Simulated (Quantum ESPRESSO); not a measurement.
TaN: single-point calculation (part 2 of 2)

The same run, continued: TaN (Fm-3m, 2 atoms in the cell); Kohn-Sham DFT of a periodic cell, PBE, SSSP 1.3 efficiency PBE, no spin polarisation (Quantum ESPRESSO 7.5); cutoff 816.34 eV, 10×10×10 k-mesh, fermi-dirac of 0.05 eV. The structure derives from a Materials Project entry. The volume is scaled by 0.94.

## Output, continued
```
          k = 0.2121 0.0707-0.0707 (  1062 PWs)   bands (ev):

   -46.6892 -13.2103 -12.9839 -12.9651   4.3990  15.6103  17.2519  17.5048
    20.1682  22.4092  22.4333  24.1947  25.1812  27.8096  34.4587

          k = 0.2828 0.1414-0.1414 (  1082 PWs)   bands (ev):

   -46.6690 -13.4951 -13.0174 -12.9939   5.2015  14.2977  16.0122  16.4603
    20.8930  23.3922  23.4669  26.2132  26.8556  29.3768  35.7030

          k = 0.3536 0.2121-0.2121 (  1080 PWs)   bands (ev):

   -46.6502 -13.7474 -13.0366 -13.0339   6.0471  13.1170  15.2418  15.5988
    22.0283  24.5400  24.5700  27.8418  28.3148  30.3825  34.7885

          k =-0.2828-0.4243 0.4243 (  1086 PWs)   bands (ev):

   -46.6399 -13.8798 -13.0694 -13.0344   6.5974  12.3921  14.9980  15.0862
    23.4798  24.9508  24.9726  27.6891  30.1407  30.7877  34.2572

          k =-0.2121-0.3536 0.3536 (  1082 PWs)   bands (ev):

   -46.6421 -13.8510 -13.0860 -13.0117   6.5048  12.5040  14.9808  15.2138
    23.7449  24.2115  24.8258  27.8378  29.7063  30.7814  34.5383

          k =-0.1414-0.2828 0.2828 (  1073 PWs)   bands (ev):

   -46.6560 -13.6713 -13.0760 -12.9770   5.8291  13.4321  15.2952  15.8172
    22.5783  22.9329  24.5941  26.9028  28.8610  29.7300  35.1904

          k =-0.0707-0.2121 0.2121 (  1073 PWs)   bands (ev):

   -46.6762 -13.4026 -13.0400 -12.9433   4.9542  14.8416  16.0040  16.7019
    21.7535  21.8519  23.3798  25.0136  27.8052  28.0007  35.5101

          k = 0.0000-0.1414 0.1414 (  1069 PWs)   bands (ev):

   -46.6950 -13.1509 -12.9830 -12.9236   4.2065  16.4122  17.0132  17.6357
    21.0059  21.3670  22.0888  23.7237  25.6698  26.5232  33.8409

          k = 0.2828-0.0000 0.0000 (  1070 PWs)   bands (ev):

   -46.6798 -13.2534 -13.0328 -13.0328   4.6108  14.8540  17.7794  17.7794
    18.9676  23.5129  23.5414  23.5414  24.9717  29.4244  35.5256

          k = 0.3536 0.0707-0.0707 (  1067 PWs)   bands (ev):

   -46.6633 -13.4437 -13.0775 -13.0755   5.0575  14.2552  16.8586  17.2834
    19.2580  24.0961  24.4295  24.9756  26.0174  30.7069  36.7095

          k = 0.4243 0.1414-0.1414 (  1078 PWs)   bands (ev):

   -46.6458 -13.6466 -13.1358 -13.1011   5.5874  13.8316  15.8079  16.4556
    20.1771  25.0959  25.2490  26.6768  27.4078  31.2487  34.4299

          k =-0.2121-0.4950 0.4950 (  1078 PWs)   bands (ev):

   -46.6341 -13.7709 -13.2082 -13.0949   6.0391  13.3923  15.3551  15.7336
    21.5108  25.2555  25.3192  28.3940  28.6822  31.2269  33.2503

          k =-0.1414-0.4243 0.4243 (  1080 PWs)   bands (ev):

   -46.6327 -13.7788 -13.2603 -13.0612   6.2445  13.0679  15.2953  15.4545
    23.1476  24.3297  24.5336  28.0145  30.3901  31.0370  33.7575

          k =-0.0707-0.3536 0.3536 (  1076 PWs)   bands (ev):

   -46.6422 -13.6826 -13.2567 -13.0127   6.0674  13.2021  15.1997  15.8141
    23.2965  23.3437  24.6961  26.4599  30.1627  30.7688  34.5356

          k = 0.0000-0.2828 0.2828 (  1073 PWs)   bands (ev):

   -46.6588 -13.5394 -13.1734 -12.9675   5.5562  13.8600  15.4498  16.2828
    22.3175  22.6690  24.6012  25.2048  29.0833  29.6667  35.8312

          k = 0.4243 0.0000-0.0000 (  1066 PWs)   bands (ev):

   -46.6512 -13.5146 -13.1358 -13.1358   5.0477  14.3316  17.7180  17.7180
    17.9315  24.1802  25.3593  25.3593  26.0676  31.5370  36.4241

          k = 0.4950 0.0707-0.0707 (  1065 PWs)   bands (ev):

   -46.6373 -13.6334 -13.2011 -13.1703   5.1720  14.5938  16.6480  17.3934
    18.7094  25.1058  25.9102  25.9924  27.0600  31.6319  33.9512

          k =-0.1414-0.5657 0.5657 (  1074 PWs)   bands (ev):

   -46.6270 -13.6917 -13.3133 -13.1686   5.4246  14.7102  15.8223  16.6617
    19.7916  25.7506  25.8391  27.0386  28.2248  31.2893  32.8475

          k =-0.0707-0.4950 0.4950 (  1091 PWs)   bands (ev):

   -46.6243 -13.6555 -13.4418 -13.1311   5.7532  14.1584  15.6959  15.9441
    21.2906  24.9958  25.1508  27.8017  28.9933  32.1985  33.3962

          k =-0.0000-0.4243 0.4243 (  1081 PWs)   bands (ev):

   -46.6300 -13.6344 -13.4389 -13.0717   6.0264  13.4971  15.4300  15.7561
    23.1287  24.1616  24.2062  26.7465  30.4846  32.5249  33.7660

          k = 0.5657-0.0000 0.0000 (  1082 PWs)   bands (ev):

   -46.6280 -13.7028 -13.2183 -13.2183   4.9366  15.2788  17.2323  17.8986
    17.8986  24.7911  26.3687  26.3687  27.2617  31.1158  32.9226

          k =-0.0707-0.6364 0.6364 (  1080 PWs)   bands (ev):

   -46.6213 -13.7329 -13.2840 -13.2274   4.9676  15.7372  16.4736  17.5885
    18.5583  25.6178  26.3136  26.3778  27.9129  30.4894  32.4119

          k = 0.0000-0.5657 0.5657 (  1073 PWs)   bands (ev):

   -46.6199 -13.6751 -13.4117 -13.1943   5.2686  15.3774  15.8739  16.7896
    19.6731  25.7503  25.8753  27.2254  27.9576  31.0876  33.0059

          k =-0.7071 0.0000 0.0000 (  1090 PWs)   bands (ev):

   -46.6191 -13.7697 -13.2496 -13.2496   4.8002  16.0280  16.9889  18.0157
    18.0157  25.0461  26.5849  26.5849  27.7997  30.1129  31.9387

          k = 0.2828 0.1414 0.0000 (  1068 PWs)   bands (ev):

   -46.6740 -13.3701 -13.0719 -12.9793   4.9107  14.6306  16.5772  16.9797
    20.3067  23.2184  23.6511  24.4031  26.5217  29.4094  35.9103

          k = 0.3536 0.2121-0.0707 (  1074 PWs)   bands (ev):

   -46.6552 -13.5814 -13.1450 -13.0098   5.5647  13.7889  15.6953  16.2833
    21.0317  23.9257  24.8217  25.7501  28.0923  30.5505  35.4072

          k =-0.2828-0.4243 0.5657 (  1075 PWs)   bands (ev):

   -46.6399 -13.7550 -13.1810 -13.0483   6.1217  13.1412  15.2403  15.6702
    22.1061  24.7446  24.9579  27.4698  29.2632  31.0608  34.0808

          k =-0.2121-0.3536 0.4950 (  1084 PWs)   bands (ev):

   -46.6341 -13.8210 -13.1899 -13.0668   6.3444  12.8822  15.2730  15.2781
    23.2877  23.8633  25.3288  28.3869  29.9845  30.8430  33.7906

          k = 0.4243 0.1414-0.0000 (  1068 PWs)   bands (ev):

   -46.6481 -13.5668 -13.1807 -13.0958   5.3214  14.1321  16.6080  16.6156
    19.6084  24.8625  25.1617  25.5677  27.1426  31.4393  35.1765

          k =-0.2121-0.4950 0.6364 (  1076 PWs)   bands (ev):

   -46.6342 -13.6688 -13.2676 -13.1317   5.6182  14.1237  15.7842  16.2306
    20.5057  25.1803  25.6802  26.4610  28.6395  31.6383  33.4466

          k =-0.1414-0.4243 0.5657 (  1085 PWs)   bands (ev):

   -46.6270 -13.7058 -13.3426 -13.1393   5.8678  13.8970  15.5620  15.8081
    21.7511  24.1030  25.8429  27.9717  28.9188  32.0957  33.2643

          k =-0.0707-0.3536 0.4950 (  1080 PWs)   bands (ev):

   -46.6292 -13.6798 -13.3727 -13.1039   5.9795  13.6230  15.4839  15.7252
    22.8262  23.4105  25.3751  27.1594  29.8715  32.3567  33.6315

          k = 0.0000-0.2828 0.4243 (  1073 PWs)   bands (ev):

   -46.6400 -13.6371 -13.2972 -13.0504   5.8728  13.5657  15.4477  15.9694
    21.8395  24.6878  24.7526  26.0106  29.5884  31.3886  34.2667

          k =-0.1414-0.5657 0.7071 (  1077 PWs)   bands (ev):

   -46.6271 -13.6856 -13.2679 -13.2114   5.1842  15.0990  16.4137  16.8032
    19.3082  25.5658  25.9367  26.3142  28.0333  31.1956  32.9927

          k =-0.0707-0.4950 0.6364 (  1080 PWs)   bands (ev):

   -46.6212 -13.6624 -13.3835 -13.2191   5.3736  15.1988  15.8508  16.3368
    20.2958  24.8949  26.3582  26.8872  28.2691  31.5817  33.2586

          k =-0.0000-0.4243 0.5657 (  1086 PWs)   bands (ev):

   -46.6220 -13.5517 -13.5393 -13.1727   5.6809  14.4204  15.7741  15.9147
    21.6509  23.8489  25.9737  27.4193  28.5820  32.8819  34.2707

          k =-0.7071 0.1414 0.0000 (  1084 PWs)   bands (ev):

   -46.6191 -13.7217 -13.3010 -13.2608   5.0380  15.9446  16.3372  16.8109
    19.2627  25.7493  25.9727  26.5899  28.0837  30.6190  32.5545

          k =-0.1414-0.4243 0.7071 (  1078 PWs)   bands (ev):

   -46.6248 -13.6327 -13.3962 -13.1906   5.6465  14.4655  15.7849  15.8842
    21.4796  23.9965  26.1654  26.6765  28.9921  32.4442  33.6881

          k =-0.0707-0.3536 0.6364 (  1074 PWs)   bands (ev):

   -46.6212 -13.5853 -13.4682 -13.2244   5.6584  14.5809  15.7488  15.8481
    22.5861  22.6649  26.3677  27.4734  28.0642  33.3124  34.1989

          k =-0.7071 0.2828 0.0000 (  1074 PWs)   bands (ev):

   -46.6190 -13.5943 -13.4336 -13.2788   5.4697  15.2649  15.8119  15.8750
    21.3814  23.7396  26.5981  26.9742  27.8494  32.7364  34.1326

     the Fermi energy is    22.7894 ev

!    total energy              =    -162.19394751 Ry
     estimated scf accuracy    <          1.9E-11 Ry
     smearing contrib. (-TS)   =      -0.00038517 Ry
     internal energy E=F+TS    =    -162.19356235 Ry

     The total energy is F=E-TS. E is the sum of the following terms:
     one-electron contribution =      -2.28897021 Ry
     hartree contribution      =      14.01991110 Ry
     xc contribution           =     -47.97712415 Ry
     ewald contribution        =    -125.94737910 Ry

     convergence has been achieved in  13 iterations

     negative rho (up, down):  9.939E-02 0.000E+00

     Forces acting on atoms (cartesian axes, Ry/au):

     atom    1 type  1   force =     0.00000000    0.00000000    0.00000000
     atom    2 type  2   force =     0.00000000    0.00000000    0.00000000

     Total force =     0.000000     Total SCF correction =     0.000000

     Computing stress (Cartesian axis) and pressure

     negative rho (up, down):  9.939E-02 0.000E+00
          total   stress  (Ry/bohr**3)                   (kbar)     P=      211.83
   0.00144002  -0.00000000  -0.00000000          211.83       -0.00       -0.00
  -0.00000000   0.00144002  -0.00000000           -0.00      211.83       -0.00
  -0.00000000  -0.00000000   0.00144002           -0.00       -0.00      211.83

=------------------------------------------------------------------------------=
   JOB DONE.
=------------------------------------------------------------------------------=
```

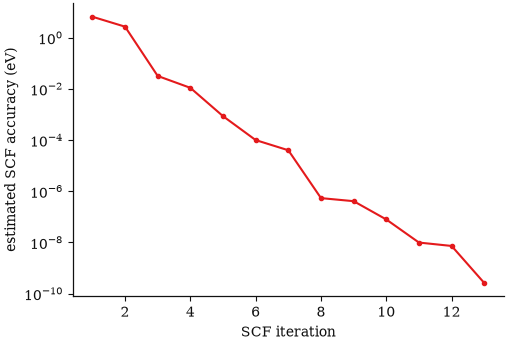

**Figure 1.** Convergence of the self-consistent field: estimated SCF accuracy against the iteration. The field takes 13 iterations in all.

The run was set up as follows.

## The input
```
&CONTROL
  calculation = 'scf'
  prefix = 'pwscf'
  outdir = './tmp'
  pseudo_dir = './pseudo'
  tprnfor = .true.
  tstress = .true.
  disk_io = 'nowf'
/
&SYSTEM
  ibrav = 0
  nat = 2
  ntyp = 2
  ecutwfc = 60
  ecutrho = 480
  nbnd = 15
  occupations = 'smearing'
  smearing = 'fd'
  degauss = 0.00367493
/
&ELECTRONS
  conv_thr = 4d-10
  electron_maxstep = 120
  mixing_beta = 0.5
/
ATOMIC_SPECIES
Ta   180.9479 Ta_pbe_v1.uspp.F.UPF
N     14.0070 N.pbe-n-radius_5.UPF
CELL_PARAMETERS angstrom
   0.0000000000    2.1661812927    2.1661812927
   2.1661812927    0.0000000000    2.1661812927
   2.1661812927    2.1661812927    0.0000000000
ATOMIC_POSITIONS crystal
Ta     0.5000000000    0.5000000000    0.5000000000
N      0.0000000000    0.0000000000    0.0000000000
K_POINTS automatic
10 10 10 0 0 0
```

Launched with:
```bash
OMP_NUM_THREADS=1 pw.x -in pw.in > pw.out
```

## Results in brief

- outcome: converged
- space group (tolerance 0.01 Å): Fm-3m (225)
- electrons treated: 18
- free energy: −2206.7611 eV
- Fermi energy: 22.789 eV
- gap on the k-point mesh: none (metallic)
- pressure: 21.18 GPa
- largest force (length of the vector): under 0.001 eV/Å
- hardware: 1 thread of Intel Xeon (Granite Rapids), 16 GiB of memory available, shared host
- wall time: 13 s
- peak memory: 0.2 GiB

## Notes

Notes on the run: negative rho. Spin–orbit coupling is left out, which matters for Ta. The cell is under a pressure of 21 GPa at this level, so it is not at its equilibrium volume.
